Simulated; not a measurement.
Structure data:

```xyz
2
Lattice="3.2604 0.0000 0.0000 0.0000 3.2604 0.0000 0.0000 0.0000 3.2604" Properties=species:S:1:pos:R:3 pbc="T T T"
Sc    1.6302    1.6302    1.6302
Pt    0.0000    0.0000    0.0000
```

> What crystal do these data define?

Its composition is ScPt. It is primitive cubic, space group Pm-3m (No. 221). The structure is of the kind named caesium chloride (CsCl, B2) type. In the cell are 1 Sc, 1 Pt, which makes 1 formula unit. Sc is surrounded by eight Pt in a cubic arrangement at 2.82 Å. Each Pt atom is coordinated by eight Sc in a cubic arrangement at 2.82 Å. The bonds build a three-dimensional framework.

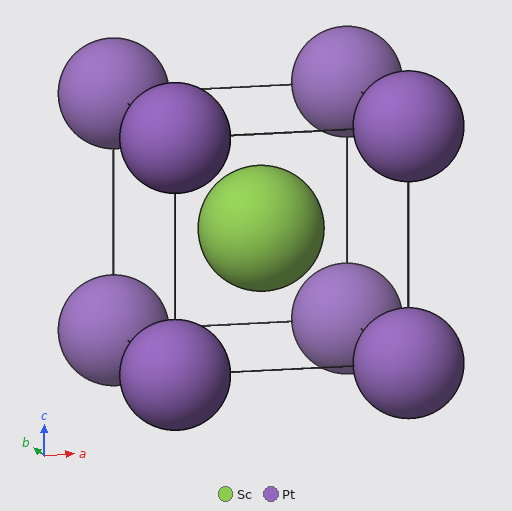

Crystal structure, spheres-only style, seen slightly off an axis. The parallelepiped is the conventional unit cell. Colours: scandium green, platinum purple.

Its origin is a structure listed in the Materials Project. Atoms and cell were optimised with the program, DFT PBE+D3(BJ), scalar-relativistic, plane waves, PAW.

The PBE+D3(BJ) cell relaxation behind this (2 atoms in its input) needed 23 s of wall time on one thread of Intel Xeon Platinum 8488C (Sapphire Rapids), with a peak memory of 0.5 GiB. The host was shared, and the program was a development build.
